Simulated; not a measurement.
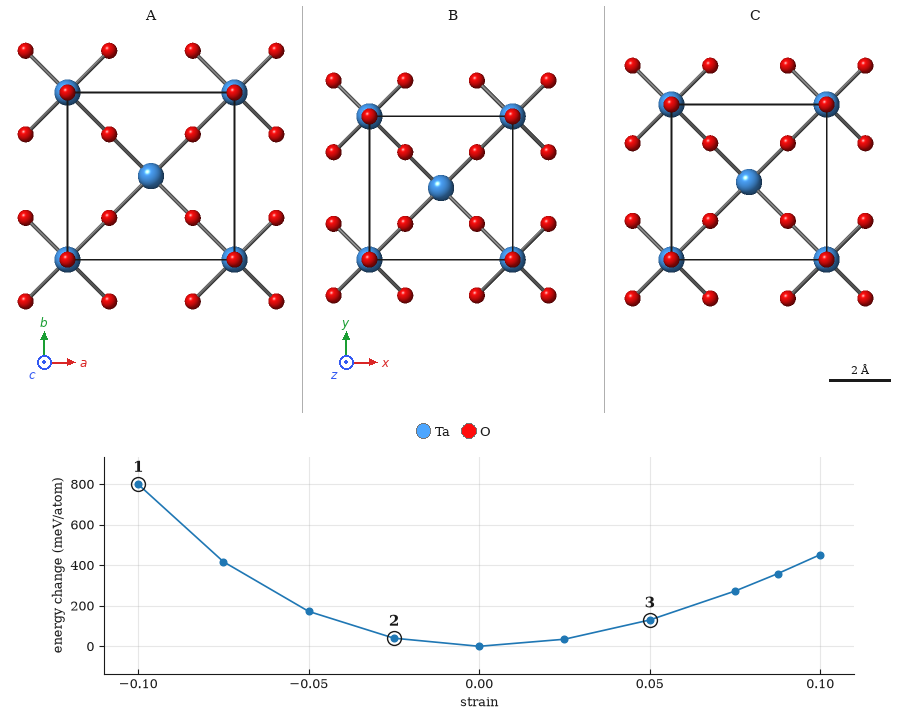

Solid Ta$_{2}$O$_{5}$ (I4/mmm): the cell is strained equally along x and y, with the atoms kept at their fractional coordinates. x, y and z are the Cartesian axes of the input. The frames are shuffled; the numbered points of the plot belong to them. A ball-and-stick model of the conventional cell (2 times the calculation's cell), seen along the c axis. Lengths and directions refer to the drawn axes.

Computed with DFT r2SCAN, scalar-relativistic, plane waves, PAW. Set-up: plane-wave cutoff 500 eV; k-point mesh 8 × 8 × 8; occupations gaussian; smearing width 0.05 eV; no spin polarisation. Energies (free energies at the smearing named) are counted from the relaxed crystal.

> Match the frames to the points.

Point 1 is frame B (the strain −0.10, 799 meV/atom); 2 is frame C (the strain −0.025, 40 meV/atom); 3 is frame A (the strain 0.05, 130 meV/atom). The lowest computed point lies at the strain 0.00 (0 meV/atom). At the ends of the scan the energy is 799 meV/atom (−0.10) and 452 meV/atom (0.10). The distortion keeps the space group I4/mmm. At the strain −0.10 the cell of the drawing goes a 5.247 → 4.722 Å, b 5.247 → 4.722 Å.

Run times: 10 of the runs behind this (r2SCAN single point; inputs of 7 atoms) needed 6.7 to 65 s of wall time each (median 8.1 s), on 2 threads of AMD EPYC (Zen 3) or Intel Xeon 6975P-C (Granite Rapids). Launch command: `dft run input.yaml --threads 2 --pin off --max-ram 5120MiB --backend cpu --events-out ev --progress --plain --runs-dir out`. The hosts were shared, and the program was a development build.
